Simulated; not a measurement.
Field-gradient calculation, with input and output: Ag

Ag (P6₃/mmc, 2 atoms in the cell), computed with DFT, LDA, PAW with the program's default frozen-core files, scalar-relativistic, no spin polarisation.

The structure derives from an entry of the Crystallography Open Database. Its volume is 0.96 times that of the source entry. It belongs to a series of runs on one base structure; here: volume scaled by 0.96, PAW files. Figures and captions count atoms from 1; the log counts them from 0 in places.

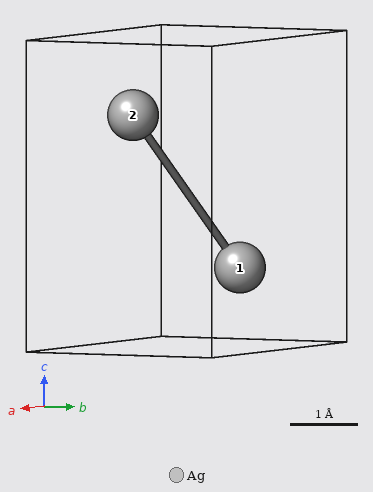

*The structure as given in the input (ball-and-stick view of the cell of the calculation, seen at an oblique angle; atoms are numbered from 1 in the order of the input).*

Summary

```csv
quantity,value
outcome,converged
space group (tolerance 0.01 Å),P6₃/mmc (194)
electrons treated,38
free energy,−14916.2395 eV
Fermi energy,16.824 eV
pressure,−7.18 GPa
field gradient V_zz (10²¹ V/m²),"Ag 0.42, Ag 0.42"
largest force (length of the vector),under 0.001 eV/Å
hardware,"1 thread of Intel Xeon (Sapphire Rapids), 64 GiB of memory available, shared host"
wall time,4.2 s
peak memory,0.41 GiB
```

Notes

The program warns: the field gradients leave out spin–orbit coupling. The cell is under a tension of 7.2 GPa at this level, so it is not at its volume of zero pressure.

The input
```yaml
crystal:
  lattice:
    - [2.8903986575, 0.0, 0.0]
    - [-1.4451993287, 2.5031586645, 0.0]
    - [0.0, 0.0, 4.7252623344]
  atoms:
    - { symbol: Ag, position: [0.3333333333, 0.6666666667, 0.25] }
    - { symbol: Ag, position: [0.6666666667, 0.3333333333, 0.75] }
kpoints:
  mp_grid: { grid: [14, 14, 8] }
scf:
  occupations: { method: fermi_dirac, width: 0.05 }
hamiltonian:
  xc: lda
  pseudopotentials: { kind: paw }
output:
  forces: true
  stress: true
  eigenvalues: true
  efg: { contact_densities: true }
  write_density: true
  write_potential: true
  elf: true
  volumetric_format: npy
```

Command:
```bash
dft run input.yaml --threads 1 --pin off --max-ram 3072MiB --backend cpu --events-out ev --progress --plain --runs-dir out
```

The program's output
```
Ag: output.efg is read without spin–orbit coupling, which moves field gradients at and beside such atoms by some per cent and up to a factor of two; PAW files take it under magnetization.noncollinear and magnetization.spin_orbit
Engine: dft, x86_64-unknown-linux-gnu
Pseudopotentials: kind: paw
Pseudopotential: Ag, paw, valence charge 19, recommended cutoff 420 eV (normal), Ag.paw
Functional definition: SPW92
  exchange = slater_x
  correlation = pw_c
Crystal: 2 atoms, lattice volume = 34.188 Å³
Basis set: ecut = 420 eV, 687 PW (Γ)
Bands: 23, of which v1, the nominal top of the filled ones, is band 19 counted from 1 (18 counted from 0)
Symmetry: 24 space group operations
Space group: P63/mmc (ITA 194), of the structure as read, at distance tolerance 3.2e-5 Å
k-points: 120 of 1568
Non-local potential: Ag, projectors of the file, l = 0: 3, l = 1: 2, l = 2: 2, l = 3: 1
PAW form: soft (Blöchl's): semilocal exchange-correlation on the pseudo side does not see the compensation charge
PAW frozen core: Ag, regenerated for the run's functional, and the local potential with it (the file was generated under x = pbe(κ = 0.804, μ = 0.2195149727645171), c = pbe(β = 0.06672455060314922))
PAW one-centre angular grid: Ag, 590 points (default); XC on 64 Gauss nodes
Initial density: superposition of atomic densities (neutral atoms: chi_scale 0, normalization atom), corrected by the library's trained network
Initial wavefunctions: pseudopotential atomic-orbital guess
Functional: x = slater, c = lda
SCF iter   1: F=—  HF=-14916.254918 eV  |F-HF|=—  |Δ(HF+E_count)|=         —  Δρ=1.36e-2  dr2=5.26e-2  ethr=1.77e-3  ⟨swp⟩=4.8  Hψ=10337  notcnv=0
preconditioner: auto → Kerker (q_TF=auto, 2.777 Å⁻¹)  [metal: Δε(μ)=0.036 eV  Ē_g=11.174 eV  σ=0.050 eV  W_gap=0.18  n_scr=10 (ndim 8)  ℏωp=29.8 eV  f_vac=0.000  D(μ)=0.54/eV (n_scr^D=2)]
SCF iter   2: F=—  HF=-14916.240630 eV  |F-HF|=—  |Δ(HF+E_count)|=   1.43e-2  Δρ=4.25e-3  dr2=3.55e-3  ethr=1.39e-4  ⟨swp⟩=2.9  Hψ=5473  notcnv=0  defer=11
SCF iter   3: F=—  HF=-14916.239538 eV  |F-HF|=—  |Δ(HF+E_count)|=   1.09e-3  Δρ=1.69e-3  dr2=3.22e-4  ethr=9.33e-6  ⟨swp⟩=2.3  Hψ=3637  notcnv=0  defer=11
SCF iter   4: F=—  HF=-14916.239462 eV  |F-HF|=—  |Δ(HF+E_count)|=   7.52e-5  Δρ=1.66e-4  dr2=5.09e-6  ethr=8.48e-7  ⟨swp⟩=2.8  Hψ=5401  notcnv=0  defer=11
SCF iter   5: F=—  HF=-14916.239476 eV  |F-HF|=—  |Δ(HF+E_count)|=   1.40e-5  Δρ=2.97e-5  dr2=3.07e-7  ethr=1.34e-8  ⟨swp⟩=2.4  Hψ=4718  notcnv=0  defer=11
SCF iter   6: F=-14916.239476 eV  HF=-14916.239476 eV  |F-HF|=2.41e-9  |Δ(HF+E_count)|=   7.42e-8  Δρ=4.47e-6  dr2=6.86e-9  ethr=2.63e-10  ⟨swp⟩=7.3  Hψ=15078  notcnv=0
SCF 1 converged in 6 iterations: F = -14916.239476 eV  dr2 = 6.86e-9
  greatest PAW one-centre occupation: 1.002 electrons in one spin orbital (limit 2), on the Ag atom at site 1 (counted from 0), in its partial waves of l = 0
```

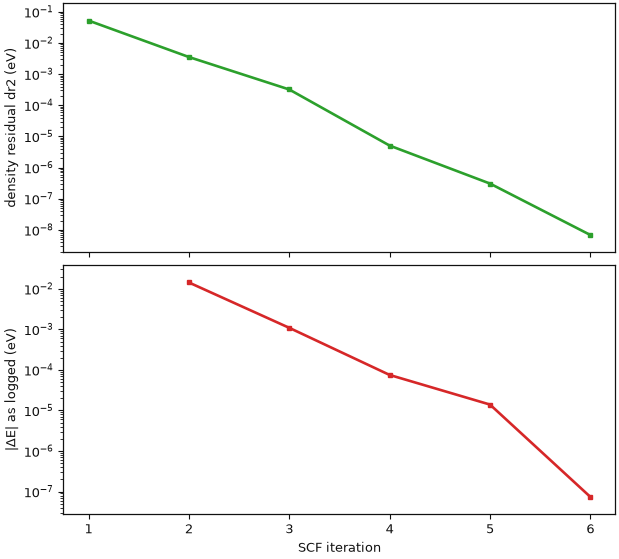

*Convergence of the self-consistent field: density residual dr2 and size of the energy change against the SCF iteration.*

The residual falls at every step.

```
SCF converged after 6 iterations
Free energy (F): -14916.239476 eV
Harris-Foulkes:  -14916.239476 eV  (|F-HF|=2.41e-9)
Internal energy: -14916.235230 eV  (E = F + TS)
E sigma→0 (E₀):  -14916.237353 eV
Entropy (-TS):   -0.004247 eV (-2.123 meV/atom)
Fermi energy:    16.824388 eV
--- Per-component energies (eV) ---
  E_band       = -482.011070
  E_kinetic    = 1054.686717
  E_local      = -4404.354663  (includes V_loc(G=0)·N_el)
  E_nonlocal   = 172.933493
  E_hartree    = 1995.078726
  E_xc         = -367.345756
  E_vxc        = -469.186057  (∫ρ·V_xc dr)
  E_paw        = -7540.487223  (= ΣΔE_a)
  E_vpaw       = -826.247461  (= ΣTr[D̂ρ^β])
  E_aug_tail   = 0.000546  (compensation charges beyond the density's cutoff)
  E_ewald      = -5828.196684
  E_core_change = 1.449615  (= ΣΔE_core)
  E_smearing   = -0.004247  (= −TS)
  E_closure    = -0.000000  (closes the sum)
  Σ components = -14916.239476   (vs F -14916.239476, Δ=0.00e0)
--- Forces (eV/Å), atoms counted from 1 ---
  atom   1  Ag     0.00000000    -0.00000000    -0.00000000
  atom   2  Ag    -0.00000000     0.00000000     0.00000000
  max |Σ_I F_I| component: 2.31e-18 eV/Å
--- Stress (GPa, compression-positive) ---
       -7.071978       0.000000      -0.000000
        0.000000      -7.071978       0.000000
       -0.000000       0.000000      -7.390790
  P = ⅓ Tr σ = -7.1782 GPa (-71.782 kbar)
--- PAW observables at the nuclei: V_zz in 10²¹ V/m², potentials from the cell's mean, atoms counted from 1 ---
  atom   1  Ag V_zz =    +0.417260   η = 0.0000   by run symmetry: allowed
            electrostatic potential = -7482.849258 V   contact ρ = 944551.521826 e/Å³
  atom   2  Ag V_zz =    +0.417260   η = 0.0000   by run symmetry: allowed
            electrostatic potential = -7482.849258 V   contact ρ = 944551.521826 e/Å³
--- Band table (eV; the first three rows and the last of 120) ---
  k-point 0: bands = ["-74.8364", "-74.8194", "-38.4594", "-38.3160", "-38.3160", "-38.2958", "-38.2912", "-38.2912", "9.0445", "10.5159", "12.1422", "12.2462", "12.2462", "12.4868", "12.4868", "12.8453", "12.8453", "13.8713", "13.8713", "16.4402", "20.3932", "32.4761", "34.2910"]
  k-point 1: bands = ["-74.8357", "-74.8201", "-38.4533", "-38.3151", "-38.3151", "-38.3020", "-38.2922", "-38.2922", "9.1668", "10.5398", "12.1168", "12.2127", "12.2127", "12.4538", "12.4538", "12.9289", "12.9289", "13.8590", "13.8590", "15.6985", "21.3406", "32.3116", "34.0931"]
  k-point 2: bands = ["-74.8339", "-74.8219", "-38.4357", "-38.3199", "-38.3124", "-38.3124", "-38.2949", "-38.2949", "9.5166", "10.5955", "12.0628", "12.1628", "12.1628", "12.3701", "12.3701", "13.1212", "13.1212", "13.8121", "13.8121", "14.3802", "23.2809", "31.7806", "33.2713"]
  k-point 119: bands = ["-74.8152", "-74.8152", "-38.4272", "-38.4272", "-38.3885", "-38.3885", "-38.3282", "-38.3282", "11.2868", "11.2868", "11.7646", "11.7646", "12.3146", "12.3146", "12.9304", "12.9304", "13.9211", "13.9211", "20.5345", "20.5345", "22.1934", "22.1934", "23.4291"]
```

File rho_z.tsv
```
# z_ang	rho[e/angstrom^3]
# format = dft-planar-average/11
# lattice	2.890398658	-0.000000000	0.000000000
# lattice	-1.445199329	2.503158664	0.000000000
# lattice	0.000000000	0.000000000	4.725262334
# sites	2
# site	47	0.000000000	1.668772443	1.181315584
# site	47	1.445199329	0.834386221	3.543946751
0.000000	1.931038e-1
0.147664	2.132951e-1
0.295329	2.857146e-1
0.442993	4.632189e-1
0.590658	8.124257e-1
0.738322	1.337912e0
0.885987	1.939865e0
1.033651	2.431595e0
1.181316	2.622929e0
1.328980	2.431595e0
1.476644	1.939865e0
1.624309	1.337912e0
1.771973	8.124257e-1
1.919638	4.632189e-1
2.067302	2.857146e-1
2.214967	2.132951e-1
2.362631	1.931038e-1
2.510296	2.132951e-1
2.657960	2.857146e-1
2.805625	4.632189e-1
2.953289	8.124257e-1
3.100953	1.337912e0
3.248618	1.939865e0
3.396282	2.431595e0
3.543947	2.622929e0
3.691611	2.431595e0
3.839276	1.939865e0
3.986940	1.337912e0
4.134605	8.124257e-1
4.282269	4.632189e-1
4.429933	2.857146e-1
4.577598	2.132951e-1
```

File v_z.tsv
```
# z_ang	v_es[eV]	v_tot[eV]
# format = dft-planar-average/11
# xc	lda
# density_cutoff_ev	1680
# datasets	Ag=:simpson_from_first_knot:soft:shift=-2132924
# lattice	2.890398658	-0.000000000	0.000000000
# lattice	-1.445199329	2.503158664	0.000000000
# lattice	0.000000000	0.000000000	4.725262334
# sites	2
# site	47	0.000000000	1.668772443	1.181315584
# site	47	1.445199329	0.834386221	3.543946751
0.000000	1.813423e1	8.636322e0
0.147664	1.767525e1	7.967333e0
0.295329	1.610706e1	5.791358e0
0.442993	1.366975e1	2.429555e0
0.590658	1.095365e1	-1.380497e0
0.738322	8.376722e0	-5.047537e0
0.885987	6.266340e0	-8.084723e0
1.033651	4.880650e0	-1.009624e1
1.181316	4.399176e0	-1.079963e1
1.328980	4.880650e0	-1.009624e1
1.476644	6.266340e0	-8.084723e0
1.624309	8.376722e0	-5.047537e0
1.771973	1.095365e1	-1.380497e0
1.919638	1.366975e1	2.429555e0
2.067302	1.610706e1	5.791358e0
2.214967	1.767525e1	7.967333e0
2.362631	1.813423e1	8.636322e0
2.510296	1.767525e1	7.967333e0
2.657960	1.610706e1	5.791358e0
2.805625	1.366975e1	2.429555e0
2.953289	1.095365e1	-1.380497e0
3.100953	8.376722e0	-5.047537e0
3.248618	6.266340e0	-8.084723e0
3.396282	4.880650e0	-1.009624e1
3.543947	4.399176e0	-1.079963e1
3.691611	4.880650e0	-1.009624e1
3.839276	6.266340e0	-8.084723e0
3.986940	8.376722e0	-5.047537e0
4.134605	1.095365e1	-1.380497e0
4.282269	1.366975e1	2.429555e0
4.429933	1.610706e1	5.791358e0
4.577598	1.767525e1	7.967333e0
```

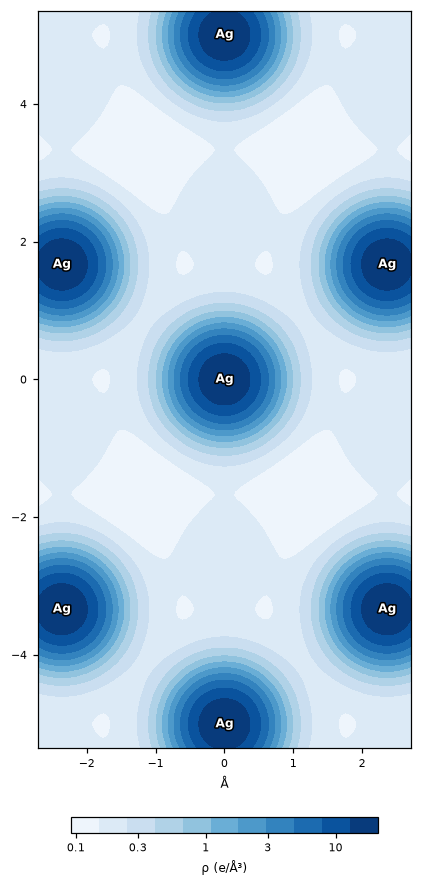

*Valence pseudo-density on the (110) plane of the conventional cell.*

The section cuts through Ag sites. Ag–Ag (2.89 Å): ρ is about 0.22 e/Å³ halfway. Away from the nuclei the density in this plane falls to 0.09 e/Å³ at its lowest. The plotted fields are those of the smooth pseudo-waves, so they aren't physical inside the PAW spheres.

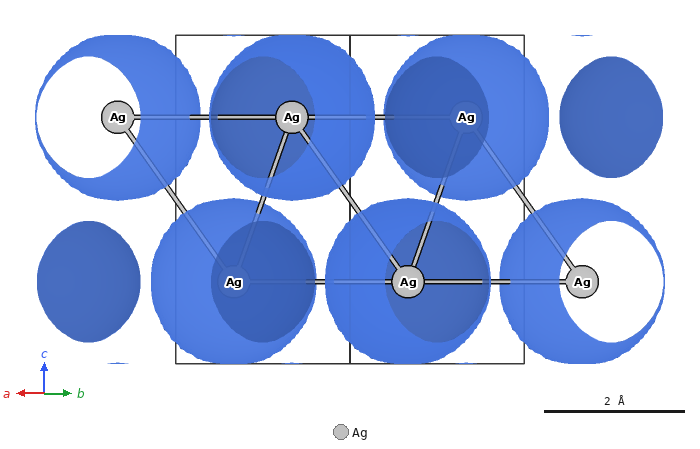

*Isosurface of the valence electron density at 0.3 e/Å³ (blue), seen along [110]. Sticks mark near contacts. The outline is the cell set on symmetry axes.*

At this value the density breaks into separate islands; it holds about 90 % of the electrons treated as valence (semicore included). It is pinched off along the Ag–Ag (2.89 Å) contacts. On the grid the lowest density along these lines, outside the cores, is 0.21 e/Å³ (Ag–Ag, 2.89 Å).
